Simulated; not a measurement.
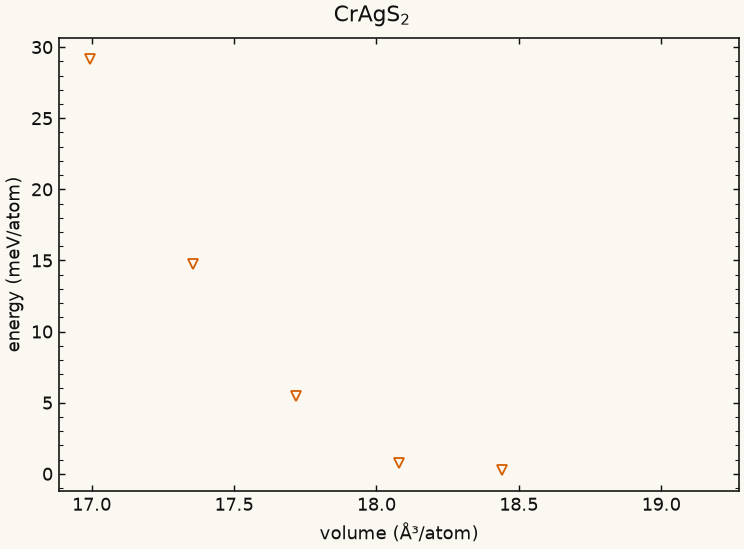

The picture above shows the energy against volume for CrAgS₂, space group R3m (No. 160).

Cell as given: a = 7.119 Å, b = 7.119 Å, c = 7.119 Å, α = 28.44°, β = 28.44°, γ = 28.44°; 4 atoms.

Method: plane-wave DFT, collinear spins; energies at scaled volumes of the given cell, shape and fractions fixed, counted from the fit's minimum, third-order Birch-Murnaghan fit. Level: PBE, collinear spin.

k mesh 9×9×9; occupations Fermi–Dirac; smearing width 0.05 eV; potentials built-in PAW; wave cutoff 420 eV; density cutoff 1680 eV.

The points at volume 18.80 Å³/atom and 19.16 Å³/atom are left out of the plot. What values does the calculation give there?

| volume (Å³/atom) | energy (meV/atom) |
| --- | --- |
| 18.80 | 3.43 |
| 19.16 | 9.92 |

Caveats: the atomic fractions, and in a volume scan the shape, are frozen while scaling, which makes layered, chain and framework solids too stiff.

The PBE equation of state behind this (4 atoms in its input) needed 2.9 min of wall time on 2 threads of Arm Neoverse V1. The host was shared, so the time is rough. The program was a development build.
